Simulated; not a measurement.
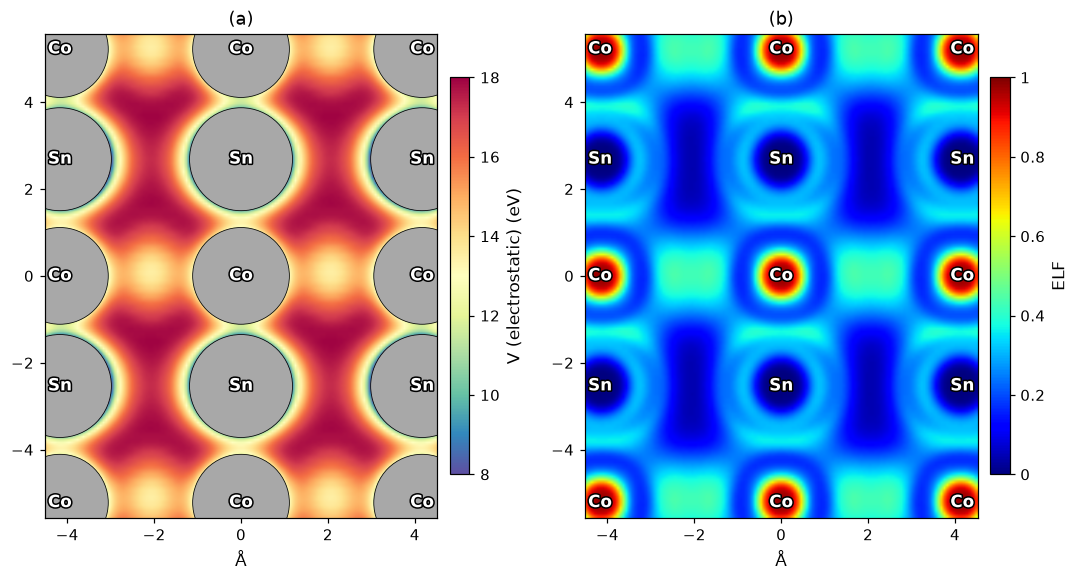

The picture shows: CoSn. (a) electrostatic potential (local pseudopotential plus Hartree) felt by an electron; (b) ELF on the (11̄0) plane of the conventional cell. Grey discs cover the atomic cores in the potential map.

Space group P-62m; a cell that goes back to a database of computed crystals (as listed there, or changed since), not necessarily the ambient phase; computed without spin polarisation.

All numbers below come from DFT PBEsol, scalar-relativistic, plane waves, PAW.

```
Co Sn
1.0
     5.21972    0.00000    0.00000
    -2.60986    4.52041    0.00000
     0.00000    0.00000    4.16847
Co Sn
3 3
Direct
  0.00000 0.51437 0.00000
  0.48563 0.48563 0.00000
  0.51437 0.00000 0.00000
  0.66667 0.33333 0.50000
  0.33333 0.66667 0.50000
  0.00000 0.00000 0.00000
```

> Interpret the plot.

The section cuts through Co and Sn sites.
Co–Sn (2.53 Å): the ELF is about 0.35 at the midpoint.
Co–Sn (2.68 Å): the ELF is about 0.35 at the midpoint.
The features right at Co lie inside the PAW spheres, where the map follows smoothed inner orbitals and isn't to be read closely.
Outside the cores the potential energy rises away from the atoms and is highest about 2.2 Å from the nearest atoms; its zero is arbitrary.

> Does the calculation give a band gap?

It is gapless in this calculation (a metal or semimetal).

The PBEsol single point behind this (6 atoms in its input) took 57 s on 2 threads of Intel Xeon Platinum 8375C (Ice Lake), with a peak memory of 0.8 GiB. Command: `dft run input.yaml --threads 2 --pin off --max-ram 5120MiB --backend cpu --events-out ev --progress --plain --runs-dir out`. The host was shared with other jobs. The program was a development build.
